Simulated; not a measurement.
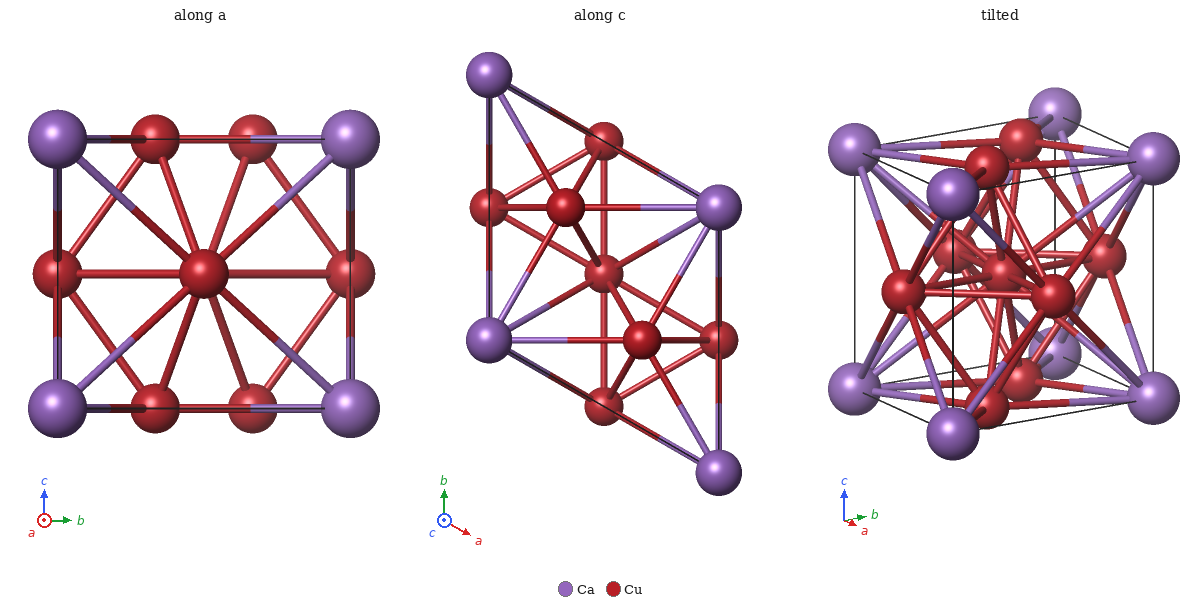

Ball-and-stick drawing of the structure, looking along the a axis, along the c axis and slightly off an axis. The conventional unit cell is drawn as a box.

Cell dimensions are a = 5.046 Å, b = 5.046 Å, c = 4.017 Å, α = 90.00°, β = 90.00°, γ = 120.00°.

The bonds drawn are Ca–Cu up to 3.34 Å, Cu–Cu up to 2.78 Å (cut-off distances).

Question: Find the formula by counting the atoms in the cell.

Answer: CaCu5. The cell holds 1 Ca, 5 Cu, counting shared atoms by their share.

Question: Give the space group.

Answer: P6/mmm (No. 191), with Ca on 1a, Cu on 2c and Cu on 3g.

Question: In how many dimensions do the bonds extend?

Answer: The bonds build a three-dimensional framework.

It goes back to a structure listed in the Materials Project. Earlier steps of the study may have refined or changed the cell and positions. It was run through an electronic-structure code as a DFT input.

The PBE single point behind this (6 atoms in its input) needed 5.2 s on one thread of Intel Xeon Platinum 8488C (Sapphire Rapids), with a peak memory of 0.45 GiB. The host was shared, so the time is rough. The program was a development build.
